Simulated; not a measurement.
# What a change does: geometry relaxation on Ir

System: Ir (2 atoms in the cell).
Method of run A: Kohn-Sham DFT of a periodic cell, PBE with D4, built-in PAW, no spin polarisation.

The structure derives from a Materials Project entry. Text and figures count atoms from 1; the logs count them from 0 in places.

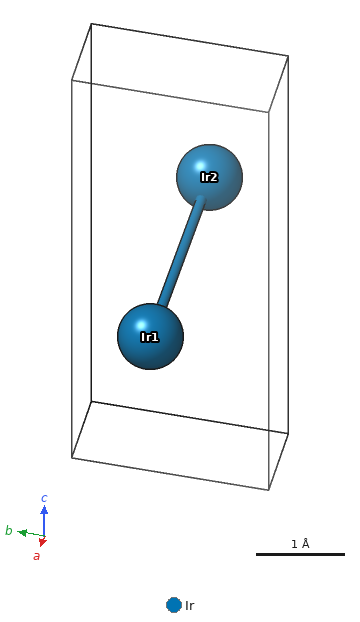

**Figure 1.** The starting structure (ball-and-stick view of the cell of the calculation, seen at an oblique angle; atoms are numbered from 1 in the order of the input). An atom can appear more than once, as a periodic image.

**Input, run A**
```yaml
crystal:
  lattice:
    - [2.7513778946, 0.0, 0.0]
    - [-1.3756889473, 2.3827631521, 0.0]
    - [0.0, 0.0, 4.46229]
  atoms:
    - { symbol: Ir, position: [0.3333333333, 0.6666666667, 0.25] }
    - { symbol: Ir, position: [0.6666666667, 0.3333333333, 0.75] }
hamiltonian:
  xc: pbe
  pseudopotentials: { kind: paw }
  dispersion: d4
kpoints:
  mp_grid: { grid: [11, 11, 6] }
scf:
  occupations: { method: fermi_dirac, width: 0.05 }
output:
  forces: true
  stress: true
  eigenvalues: true
relax:
  f_tol: 0.01
  max_steps: 40
  cell: { stress_tol: 0.05 }
```

Launched with:
```bash
dft run input.yaml --threads 2 --pin off --max-ram 5632MiB --backend cpu --events-out ev --progress --plain --runs-dir out
```

Hardware: 2 threads of Arm Neoverse V2, 24 GiB of memory available, shared host.

**Output, shortened to warnings, some set-up lines, iterations and results (run A)**
```
Basis set: ecut = 420 eV, 573 PW (Γ), exchange–correlation on 40×40×60 points (8 copies of the dense FFT grid, shifted against one another)
Symmetry: 24 space group operations
k-points: 64 of 726
Initial density: superposition of atomic densities (neutral atoms: chi_scale 0, normalization atom), corrected by the library's trained network
[...]
SCF iter   1: F=—  HF=-23872.240208 eV  |F-HF|=—  |Δ(HF+E_count)|=         —  Δρ=9.11e-3  dr2=7.78e-3  ethr=1.77e-3  ⟨swp⟩=4.8  Hψ=5261  notcnv=0
SCF iter   2: F=—  HF=-23872.243854 eV  |F-HF|=—  |Δ(HF+E_count)|=   3.65e-3  Δρ=5.29e-3  dr2=2.76e-3  ethr=2.29e-5  ⟨swp⟩=2.3  Hψ=2269  notcnv=0
SCF iter   3: F=—  HF=-23872.245391 eV  |F-HF|=—  |Δ(HF+E_count)|=   1.54e-3  Δρ=2.90e-4  dr2=7.96e-6  ethr=8.11e-6  ⟨swp⟩=2.0  Hψ=1926  notcnv=0
SCF iter   4: F=—  HF=-23872.245421 eV  |F-HF|=—  |Δ(HF+E_count)|=   2.98e-5  Δρ=4.44e-5  dr2=3.77e-7  ethr=2.34e-8  ⟨swp⟩=2.0  Hψ=1960  notcnv=0
SCF iter   5: F=-23872.245421 eV  HF=-23872.245421 eV  |F-HF|=1.11e-8  |Δ(HF+E_count)|=   9.72e-8  Δρ=1.06e-5  dr2=1.90e-8  ethr=1.11e-9  ⟨swp⟩=2.0  Hψ=2195  notcnv=0
[... 38 lines ...]
SCF iter   4: F=—  HF=-23872.273495 eV  |F-HF|=—  |Δ(HF+E_count)|=  9.09e-10  Δρ=1.25e-6  dr2=9.89e-11  ethr=5.98e-12  ⟨swp⟩=2.0  Hψ=2432  notcnv=0
SCF iter   5: F=-23872.273495 eV  HF=-23872.273495 eV  |F-HF|=7.28e-12  |Δ(HF+E_count)|=  8.00e-11  Δρ=7.17e-8  dr2=4.97e-13  ethr=1.00e-12  ⟨swp⟩=1.0  Hψ=1344  notcnv=0
SCF iter   6: F=-23872.273495 eV  HF=-23872.273495 eV  |F-HF|=0.00e0  |Δ(HF+E_count)|=  7.28e-12  Δρ=1.00e-8  dr2=1.52e-14  ethr=1.00e-12  ⟨swp⟩=3.0  Hψ=4640  notcnv=0
SCF 6 converged in 6 iterations: F = -23872.273495 eV  dr2 = 1.52e-14
relax step   6: F+E_penalty+E_count = -23872.27349533 eV  Δ(F+E_penalty+E_count) = +5.085e-4 eV  max|allowed force component| = 1.480e-16 eV/Å  Δτ_max = 0.0000 Å  P = +0.031 …
basis re-selected at this cell: Δ(F+E_penalty+E_count) = +5.085e-4 eV, ΔP = +0.030 GPa vs the last step (what re-selecting the basis moved, of the pressure what is left beyond the Pulay correction that the steps carried, after the strain that the cell walked since its last selection, with what the …
SCF converged after 6 iterations
Free energy (F): -23872.273495 eV
Harris-Foulkes:  -23872.273495 eV  (|F-HF|=0.00e0)
Internal energy: -23872.249119 eV  (E = F + TS)
E sigma→0 (E₀):  -23872.261307 eV
Entropy (-TS):   -0.024377 eV (-12.188 meV/atom)
Fermi energy:    25.810428 eV
--- Per-component energies (eV) ---
  E_band       = -167.815167
  E_kinetic    = 1247.093521
  E_local      = -2136.961051  (includes V_loc(G=0)·N_el)
  E_nonlocal   = 145.209648
  E_hartree    = 820.729629
  E_xc         = -536.392570
  E_vxc        = -600.818875  (∫ρ·V_xc dr)
  E_paw        = -18446.880957  (= ΣΔE_a)
  E_vpaw       = -463.797772  (= ΣTr[D̂ρ^β])
  E_aug_tail   = 0.000108  (compensation charges beyond the density's cutoff)
  E_ewald      = -4963.206491
  E_disp       = -1.840955  (pairwise vdW)
  E_smearing   = -0.024377  (= −TS)
  E_closure    = 0.000000  (closes the sum)
  Σ components = -23872.273495   (vs F -23872.273495, Δ=0.00e0)
--- Forces (eV/Å), atoms counted from 1 ---
  atom   1  Ir    -0.00000000     0.00000000     0.00000000
  atom   2  Ir    -0.00000000    -0.00000000     0.00000000
  max |Σ_I F_I| component: 3.70e-17 eV/Å
--- Stress (GPa, compression-positive) ---
        0.029835      -0.000000       0.000000
        0.000000       0.029835       0.000000
        0.000000       0.000000       0.031910
  P = ⅓ Tr σ = 0.0305 GPa (0.305 kbar)
--- Relaxed structure (5 steps of the walk, 4 accepted, 1 SCFs on fresh bases) ---
  F+E_penalty+E_count = -23872.27349533 eV   max|allowed force component| = 1.480e-16 eV/Å   (the final SCF, on the basis selected at the relaxed cell)
  cell:  # Å, volume = 28.4017 Å³
    - [2.724845980134581, 0.0, 0.0]
    - [-1.3624229900672904, 2.359785840196455, 0.0]
    - [0.0, 0.0, 4.4170302644679005]
  atoms:
    - { symbol: Ir, position: [0.3333333333333333, 0.6666666666666666, 0.24999999999999997] }
    - { symbol: Ir, position: [0.6666666666666666, 0.3333333333333333, 0.75] }
```

The input of run B differs as follows (lines with − go, lines with + come):
```diff
-  dispersion: d4
+  dispersion: d3bj
```

How does run B compare with run A?

The total energies belong to different models, so their difference says nothing on which is more stable or more accurate. The volume per atom goes from 14.20 to 14.23 Å³. The SCF takes 43 iterations over all geometry steps against 36.

**Output, shortened to warnings, some set-up lines, iterations and results (run B)**
```
Basis set: ecut = 420 eV, 573 PW (Γ), exchange–correlation on 40×40×60 points (8 copies of the dense FFT grid, shifted against one another)
Symmetry: 24 space group operations
k-points: 64 of 726
Initial density: superposition of atomic densities (neutral atoms: chi_scale 0, normalization atom), corrected by the library's trained network
[...]
SCF iter   1: F=—  HF=-23871.868553 eV  |F-HF|=—  |Δ(HF+E_count)|=         —  Δρ=9.11e-3  dr2=7.78e-3  ethr=1.77e-3  ⟨swp⟩=4.8  Hψ=5261  notcnv=0
SCF iter   2: F=—  HF=-23871.872199 eV  |F-HF|=—  |Δ(HF+E_count)|=   3.65e-3  Δρ=5.29e-3  dr2=2.76e-3  ethr=2.29e-5  ⟨swp⟩=2.3  Hψ=2269  notcnv=0
SCF iter   3: F=—  HF=-23871.873736 eV  |F-HF|=—  |Δ(HF+E_count)|=   1.54e-3  Δρ=2.90e-4  dr2=7.96e-6  ethr=8.11e-6  ⟨swp⟩=2.0  Hψ=1926  notcnv=0
SCF iter   4: F=—  HF=-23871.873766 eV  |F-HF|=—  |Δ(HF+E_count)|=   2.98e-5  Δρ=4.44e-5  dr2=3.77e-7  ethr=2.34e-8  ⟨swp⟩=2.0  Hψ=1960  notcnv=0
SCF iter   5: F=-23871.873766 eV  HF=-23871.873766 eV  |F-HF|=1.11e-8  |Δ(HF+E_count)|=   9.72e-8  Δρ=1.06e-5  dr2=1.90e-8  ethr=1.11e-9  ⟨swp⟩=2.0  Hψ=2195  notcnv=0
[... 47 lines ...]
SCF iter   5: F=-23871.897536 eV  HF=-23871.897536 eV  |F-HF|=7.28e-12  |Δ(HF+E_count)|=  3.64e-12  Δρ=4.19e-8  dr2=2.35e-13  ethr=1.00e-12  ⟨swp⟩=1.0  Hψ=1344  notcnv=0
SCF iter   6: F=-23871.897536 eV  HF=-23871.897536 eV  |F-HF|=1.09e-11  |Δ(HF+E_count)|=  7.28e-12  Δρ=9.49e-9  dr2=1.68e-14  ethr=1.00e-12  ⟨swp⟩=1.0  Hψ=1344  notcnv=0
SCF iter   7: F=-23871.897536 eV  HF=-23871.897536 eV  |F-HF|=3.64e-12  |Δ(HF+E_count)|=  3.64e-12  Δρ=3.28e-9  dr2=1.70e-15  ethr=1.00e-12  ⟨swp⟩=2.0  Hψ=3744  notcnv=0
SCF 7 converged in 7 iterations: F = -23871.897536 eV  dr2 = 1.70e-15
relax step   7: F+E_penalty+E_count = -23871.89753570 eV  Δ(F+E_penalty+E_count) = -2.474e-6 eV  max|allowed force component| = 7.864e-17 eV/Å  Δτ_max = 0.0000 Å  P = +0.000 …
basis re-selected at this cell: Δ(F+E_penalty+E_count) = -2.474e-6 eV, ΔP = -0.000 GPa vs the last step (what re-selecting the basis moved, of the pressure what is left beyond the Pulay correction that the steps carried, after the strain that the cell walked since its last selection, with what the …
SCF converged after 7 iterations
Free energy (F): -23871.897536 eV
Harris-Foulkes:  -23871.897536 eV  (|F-HF|=3.64e-12)
Internal energy: -23871.873070 eV  (E = F + TS)
E sigma→0 (E₀):  -23871.885303 eV
Entropy (-TS):   -0.024466 eV (-12.233 meV/atom)
Fermi energy:    25.735315 eV
--- Per-component energies (eV) ---
  E_band       = -169.997220
  E_kinetic    = 1246.876729
  E_local      = -2142.272074  (includes V_loc(G=0)·N_el)
  E_nonlocal   = 145.194365
  E_hartree    = 822.341938
  E_xc         = -536.311416
  E_vxc        = -600.708867  (∫ρ·V_xc dr)
  E_paw        = -18446.859805  (= ΣΔE_a)
  E_vpaw       = -463.771359  (= ΣTr[D̂ρ^β])
  E_aug_tail   = 0.000108  (compensation charges beyond the density's cutoff)
  E_ewald      = -4959.381613
  E_disp       = -1.461302  (pairwise vdW)
  E_smearing   = -0.024466  (= −TS)
  E_closure    = 0.000000  (closes the sum)
  Σ components = -23871.897536   (vs F -23871.897536, Δ=0.00e0)
--- Forces (eV/Å), atoms counted from 1 ---
  atom   1  Ir     0.00000000     0.00000000     0.00000000
  atom   2  Ir    -0.00000000    -0.00000000     0.00000000
  max |Σ_I F_I| component: 1.85e-17 eV/Å
--- Stress (GPa, compression-positive) ---
        0.000824      -0.000000       0.000000
        0.000000       0.000824       0.000000
        0.000000       0.000000      -0.001362
  P = ⅓ Tr σ = 0.0001 GPa (0.001 kbar)
--- Relaxed structure (5 steps of the walk, 4 accepted, 2 SCFs on fresh bases) ---
  F+E_penalty+E_count = -23871.89753570 eV   max|allowed force component| = 7.864e-17 eV/Å   (the final SCF, on the basis selected at the relaxed cell)
  cell:  # Å, volume = 28.4675 Å³
    - [2.726956967686365, 0.0, 0.0]
    - [-1.3634784838431826, 2.361614009043373, 0.0]
    - [0.0, 0.0, 4.4204057945718755]
  atoms:
    - { symbol: Ir, position: [0.33333333333333337, 0.6666666666666667, 0.25] }
    - { symbol: Ir, position: [0.6666666666666667, 0.33333333333333337, 0.75] }
```

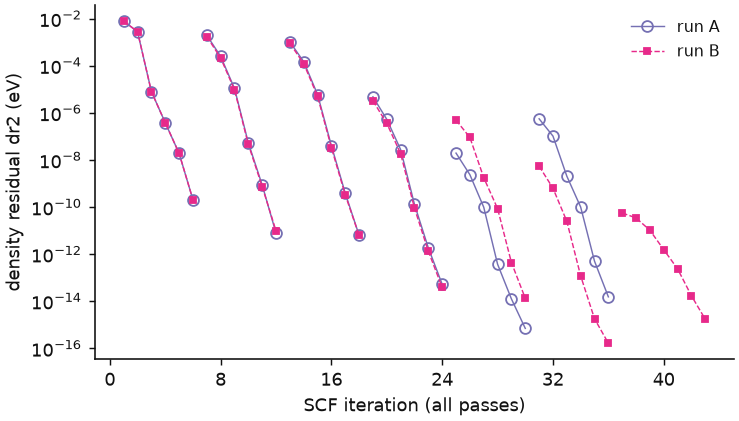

**Figure 2.** Convergence of the two runs: density residual dr2 against the SCF iteration. A break in a curve parts two SCF passes. Run A takes 36 iterations in all, and run B takes 43.

**The two runs side by side**

| quantity | run A | run B |
| --- | --- | --- |
| outcome | converged | converged |
| free energy per atom (eV) | −11936.1367 | −11935.9488 |
| energy per atom, smearing taken to zero (eV) | −11936.1307 | −11935.9427 |
| gap on the mesh (eV) | 0.00 | 0.00 |
| pressure (GPa) | 0.03 | 0.00 |
| volume per atom (Å³) | 14.20 | 14.23 |
| largest force (eV/Å) | 0.000 | 0.000 |
| SCF iterations | 36 | 43 |
| irreducible k-points | 64 | 64 |
| wall time (shared host) | 6 s | 6.5 s |

For both runs: Spin–orbit coupling is left out, which matters for Ir.
